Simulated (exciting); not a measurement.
## Energy of Ba along an even scaling of the cell

System: Ba (P6/mmm, 1 atom in the cell).
Method: Kohn-Sham DFT of a periodic cell, PBEsol, all-electron LAPW+lo, shipped species files, no spin polarisation (exciting sodium).

The 7 runs differ only in the geometry, by an even scaling of the cell at fixed fractional positions. The structure derives from a Materials Project entry.

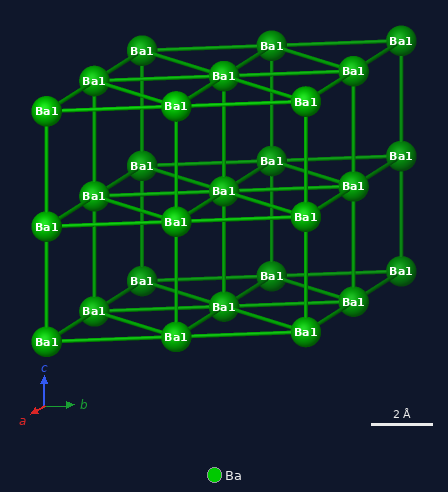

Figure 1. The structure of run 4 (ball-and-stick view of the cell of the calculation, repeated 2 × 2 × 2, seen slightly off an axis; atoms are numbered from 1 in the order of the input). An atom can appear more than once, as a periodic image.

### Input of run 4
```
<input>
  <title>Ba</title>
  <structure speciespath="./" tshift="false">
    <crystal scale="1">
      <basevect>8.147769044216 0.000000000000 0.000000000000</basevect>
      <basevect>-4.073884522202 7.056174976485 0.000000000000</basevect>
      <basevect>0.000000000000 0.000000000000 7.395279349468</basevect>
    </crystal>
    <species speciesfile="Ba.xml" rmt="2.3">
      <atom coord="0.000000000000 0.000000000000 0.000000000000"/>
    </species>
  </structure>
  <groundstate do="fromscratch" ngridk="7 7 7" rgkmax="9" gmaxvr="14" lmaxapw="10" lmaxmat="10" lmaxvr="8" xctype="GGA_PBE_SOL" stype="Fermi Dirac" swidth="0.00183747" nempty="8" ValenceRelativity="iora*" epsengy="1e-05" epspot="1e-05" maxscl="60" tforce="true" outputlevel="normal"/>
</input>
```

Command:
```bash
OMP_NUM_THREADS=1 exciting_smp
```

Lattice vectors (Å) and fractional positions of run 4:
```
   4.311614    0.000000    0.000000
  -2.155807    3.733967    0.000000
   0.000000    0.000000    3.913413
Ba  0.000000  0.000000  0.000000
```

Run 5 has the same physical settings and fractional positions; its lattice vectors (Å) are:
```
   4.340168    0.000000    0.000000
  -2.170084    3.758696    0.000000
   0.000000    0.000000    3.939331
```

### Results, with one run withheld

```csv
run,volume per atom (Å³),"free energy per atom, from the lowest run given (meV)"
1,59.223,0.00
2,60.484,5.00
3,61.744,9.64
4,63.004,17.32
5,64.264,?
6,65.524,31.48
7,66.784,39.78
```

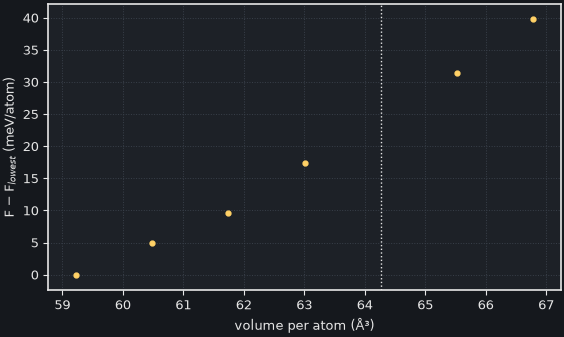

Figure 2. Free energy per atom of the runs given; the dotted line marks run 5.

Estimate the energy of run 5 from the others.

A cubic polynomial in V^(−2/3) (the Birch–Murnaghan form), fitted to the 6 runs given, misses them by at most 0.67 meV per atom. With x = V^(−2/3) − 0.06336 Å⁻², it reads F = 15.186 − 7903.5 x + 6.4484e+05 x² + 2.7545e+07 x³ (meV per atom). At run 5 it gives 23.99 meV per atom, and the run itself gives 23.01. The fit has no minimum inside this range. The fit misses that run by 0.98 meV per atom.

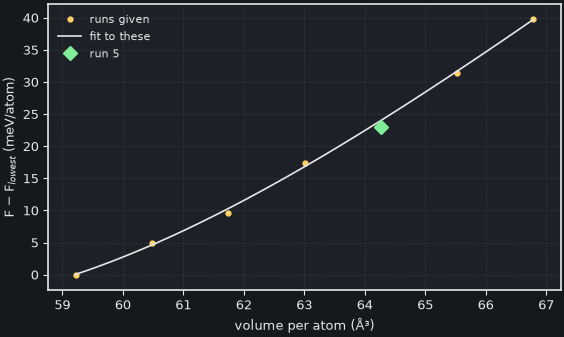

Figure 3. The fit and the withheld run.

### Some lines of the output (run 5)
```
[...]
 DOS at Fermi energy (states/Ha/cell)       :        35.22798773
 Absolute change in total energy   (target) :  0.287318E-03  ( 0.100000E-04)
 Total energy                               :     -8136.16478672
 Fermi energy                               :         0.17675480
 DOS at Fermi energy (states/Ha/cell)       :        35.22799155
 Absolute change in total energy   (target) :  0.180322E-04  ( 0.100000E-04)
 Total energy                               :     -8136.16477991
 DOS at Fermi energy (states/Ha/cell)       :        35.22798064
 Absolute change in total energy   (target) :  0.681195E-05  ( 0.100000E-04)
 Total energy                               :     -8136.16478060
 DOS at Fermi energy (states/Ha/cell)       :        35.22798117
 Absolute change in total energy   (target) :  0.689277E-06  ( 0.100000E-04)
 Total energy                               :     -8136.16478049
 DOS at Fermi energy (states/Ha/cell)       :        35.22798024
```

Wall times: PBEsol equation of state (6 runs), 75 s to 1.8 min each; PBEsol single point, 99 s. They ran on one thread of Arm Neoverse V1. Each time covers all that its run computed. The hosts were shared with other jobs, which can slow a run.
